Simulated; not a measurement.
# CoO: what the fields show

Input file:

```
crystal:
  lattice:
    - [3.1976457435, 0.0, 0.0]
    - [-1.5988228718, 2.7692424462, 0.0]
    - [0.0, 0.0, 5.22870971]
  atoms:
    - { symbol: Co, position: [0.3333333333, 0.6666666667, 0.50336241], spin: 2.0 }
    - { symbol: Co, position: [0.0, 0.0, 0.00347414], spin: 2.0 }
    - { symbol: O, position: [0.3333333333, 0.6666666667, 0.8715556] }
    - { symbol: O, position: [0.0, 0.0, 0.37160885] }
hamiltonian:
  xc: pbe
  pseudopotentials: { kind: paw }
magnetization:
  spin_polarized: true
  initial_magnetization: 4.0
  spin_locking: { lock_magnetization: hard }
kpoints:
  mp_grid: { grid: [8, 8, 5] }
scf:
  occupations: { method: fermi_dirac, width: 0.05 }
  lower_state_search: "off"
output:
  forces: true
  stress: true
  eigenvalues: true
  write_density: true
  write_potential: true
  elf: true
  volumetric_format: npy
```

Launched as:

```sh
dft run input.yaml --threads 2 --pin off --max-ram 5632MiB --backend cpu --events-out ev --progress --plain --runs-dir out
```

Below, planes, directions and counts refer to the conventional cell (a = 3.20 Å, b = 3.20 Å, c = 5.23 Å, α = 90.00°, β = 90.00°, γ = 120.00°).

Space group P6₃mc (the run itself found P3m1); a cell that goes back to a database of computed crystals (as listed there, or changed since), not necessarily the ambient phase; not relaxed (largest force 0.3 eV/Å); computed pressure about −8 GPa in this cell; spin-polarised.

All numbers below come from Kohn-Sham DFT of a periodic cell, PBE, built-in PAW.

In a PAW calculation such maps are meaningful between the atoms, not at the nuclei.

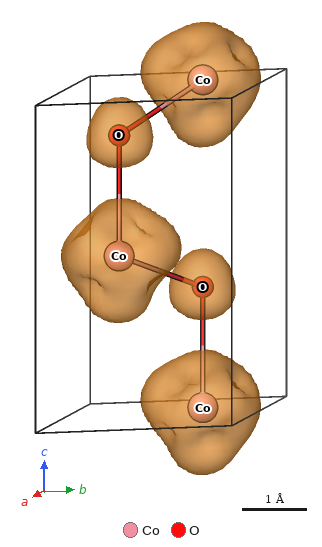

Figure 1. Isosurfaces of the spin density at +0.08 (orange) and −0.08 e/Å³ (purple), seen slightly off an axis. Sticks mark near contacts.

Which atoms carry the moments, and with what signs?

Answer. The largest spin moments sit on Co: +1.7 μB (×2) in one cell of 4 atoms, with smaller moments on other sites: O (up to +0.15 μB): parallel moments (a ferromagnetic arrangement) in this solution. The cell of the calculation (4 atoms) carries 4.0 μB of net spin moment. Only one sign reaches the isovalue.

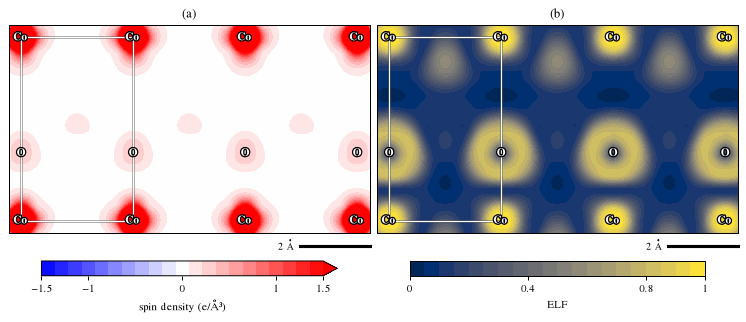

Figure 2. (a) spin density; (b) electron localisation function on the (100) plane of the conventional cell.

Interpret the plot.

Answer.
- The section cuts through Co and O sites.
- Atoms just off the plane (Co, 0.9 Å away and O, 0.9 Å away) can leave unmarked features too.
- Co–O (1.92 Å): the ELF peaks at about 0.85 in the valence shell of O, 0.6 Å from its nucleus, and is about 0.20 at the midpoint (no shared electron pair shows on this line).
- The features right at Co lie inside the PAW spheres, where the map follows smoothed inner orbitals and isn't to be read closely.

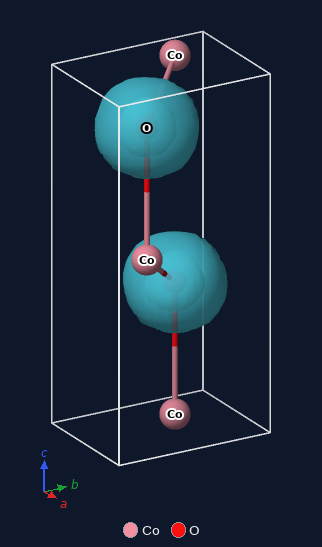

Figure 3. Isosurface of the electron localisation function at 0.75 (cyan), seen slightly off an axis. Only the valence region is drawn (cores and ρ < 0.01 e/Å³ removed). Sticks mark near contacts.

What do the ELF domains correspond to?

Answer. The ELF exceeds this value in two regions wrapped around O (the valence shell of each), counted in one cell of 4 atoms. Regions shared between cells count once.


 Co–O (1.97 Å): the ELF peaks at about 0.85 in the valence shell of O, 0.6 Å from its nucleus, and is about 0.20 at the midpoint; no localised pair shows between them.

Metal or insulator at this level of theory?

Answer. It has no gap at the Fermi level in this calculation; for some compounds with open d or f shells that is a failure of the functional, or of the magnetic order tried, and not a property.

The PBE single point behind this (4 atoms in its input) took 19 s on 2 threads of Arm Neoverse N1, with a peak memory of 0.35 GiB. The host was shared, and the program was a development build.
